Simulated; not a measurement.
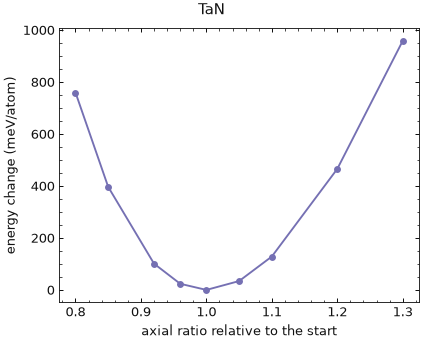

Plotted: energy change against relative axial ratio for TaN, space group P-6m2 (No. 187).

Structure:
```
CELL_PARAMETERS angstrom
2.93800 0.00000 0.00000
-1.46900 2.54438 0.00000
0.00000 0.00000 2.88300
ATOMIC_POSITIONS crystal
Ta 0.33333 0.66667 0.50000
N 0.00000 0.00000 0.00000
```

How it was computed, with an electronic-structure code: deformation of a crystal at fixed volume, lengths along the axis scaled against those across it, fractional coordinates fixed, by plane-wave density functional theory with PAW datasets, free energies less that of the undisturbed cell; scalar-relativistic. Level: PBEsol, no spin polarisation.

wave cutoff 420 eV; k mesh 24×24×18; occupations Gaussian; smearing width 0.15 eV; k shift (0, 0, 0) (mesh steps); start as given; path axial; axis direction (0, 0, 1) (Cartesian unit vector).

**At which relative axial ratio is the energy change least?**

The lowest computed point is at relative axial ratio 1.00 (0 meV/atom).

Keep in mind: reference crystal is not relaxed; the atomic fractions, and in a volume scan the shape, are frozen while scaling, which makes layered, chain and framework solids too stiff.

Time and hardware: 9 of the runs behind this (PBEsol single point; inputs of 2 atoms) needed 10 to 16 s of wall time each (median 15 s), on one thread of Arm Neoverse V2. Launch command: `dft run input.yaml --threads 1 --pin off --max-ram 2560MiB --backend cpu --events-out ev --progress --plain --runs-dir out`. The hosts were shared with other jobs. The program was a development build.
